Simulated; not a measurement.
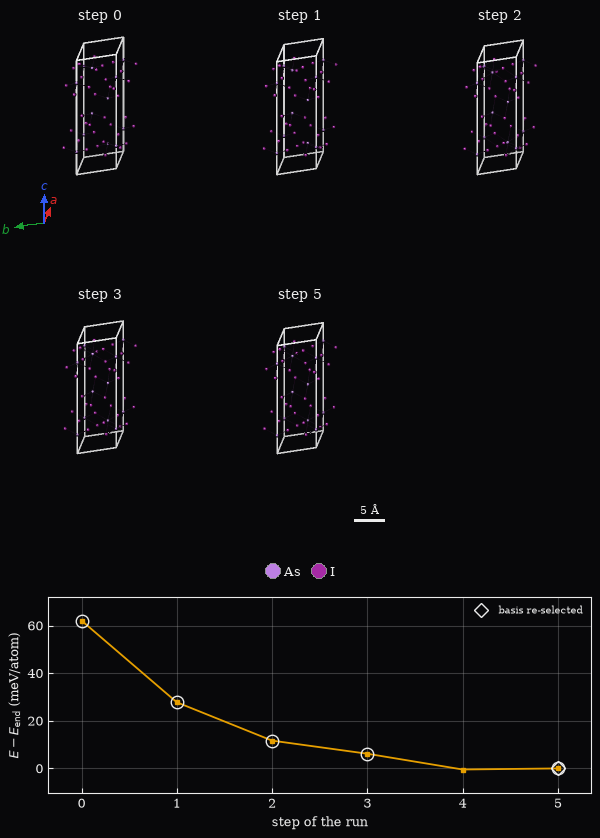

Frames of a relaxation of solid AsI₃ (set up in R-3) (coarse preliminary run), marked on the history of the run. A ball-and-stick model of the conventional cell (3 times the calculation's cell), seen from a free direction. Lengths and directions refer to the drawn axes.

All numbers below come from an electronic-structure code, DFT PBEsol, scalar-relativistic, plane waves, PAW.

The input:
```yaml
crystal:
  lattice:
    - [3.6039997596, 2.0807702313, 7.14533]
    - [-3.6039997596, 2.0807702313, 7.14533]
    - [0.0, -4.1615404627, 7.14533]
  atoms:
    - { symbol: As, position: [0.1985, 0.1985, 0.1985] }
    - { symbol: As, position: [0.8015, 0.8015, 0.8015] }
    - { symbol: I, position: [0.4307, 0.067, 0.7489] }
    - { symbol: I, position: [0.7489, 0.4307, 0.067] }
    - { symbol: I, position: [0.067, 0.7489, 0.4307] }
    - { symbol: I, position: [0.5693, 0.933, 0.2511] }
    - { symbol: I, position: [0.2511, 0.5693, 0.933] }
    - { symbol: I, position: [0.933, 0.2511, 0.5693] }
basis:
  ecutwfc: 420
kpoints:
  mp_grid: { grid: [3, 3, 3] }
hamiltonian:
  xc: pbesol
scf:
  occupations: { method: gaussian, width: 0.1 }
output:
  forces: true
  stress: true
  eigenvalues: true
relax:
  adjacent_minimum: "off"
  f_tol: 0.05
  max_steps: 80
  cell: { stress_tol: 0.5 }
```

Run as
```bash
dft run input.yaml --threads 4 --pin off --max-ram 9216MiB --backend cpu --events-out ev --progress --plain --runs-dir out
```

Q: Describe the path.

A: The largest moves relative to the cell, 0.64 Å, are those of As1 and As2. As1 goes along −c. By element the largest moves are As 0.64 Å, I 0.11 Å. The volume changes by −8.6 %, with a = b 7.208 → 7.090 Å (−1.6 %), c 21.436 → 20.257 Å (−5.5 %). Some distances before and after: As1–I3 3.502 → 2.863 Å, As1–I6 2.556 → 2.843 Å. New near contacts form: As1–I3 (3.50 → 2.86 Å), As1–I4 (3.50 → 2.86 Å), As1–I5 (3.50 → 2.86 Å), As2–I6 (3.50 → 2.86 Å). Bond angles that change, for instance: I3–As2–I4 102.0° → 89.5°. The space group stays R-3 (No. 148). Over 4 accepted moves (5 points after the start) the energy falls by 62.1 meV per atom. The largest force component goes from 0.99 to 0.038 eV/Å. Pressure: 0.96 GPa at the start and −0.20 GPa at the end. At 1 point the geometry stayed and the basis and grid were re-selected for the new cell (energy shift of 0.5 meV per atom at most each time). Energy changes below include the shifts from bases selected anew. From step 0 to 1: As atoms move most (0.19 Å), volume −2.6 %, energy −34.3 meV per atom. From step 1 to 2: As atoms move most (0.19 Å), volume −2.9 %, energy −16.1 meV per atom. From step 2 to 3: As atoms move most (0.19 Å), volume −3.0 %, energy −5.5 meV per atom. From step 3 to 5: As atoms move most (0.09 Å), volume −0.4 %, energy −6.2 meV per atom.

```
step  E − E(0), meV/atom  largest force component, eV/Å  pressure, GPa  volume, Å³/atom                      note
   0                0.00                         0.9897           0.96           40.188                          
   1              -34.32                         0.4784           0.04           39.153                          
   2              -50.43                         0.2980           0.23           38.025                          
   3              -55.94                         0.2460           1.13           36.880                          
   4              -62.56                         0.0375          -0.20           36.748                          
   5              -62.11                         0.0375          -0.20           36.748  same geometry, new basis
```

Run time: the PBEsol cell relaxation behind this (8 atoms in its input) took 11 s of wall time on 4 threads (processor not recorded). The program was a development build.
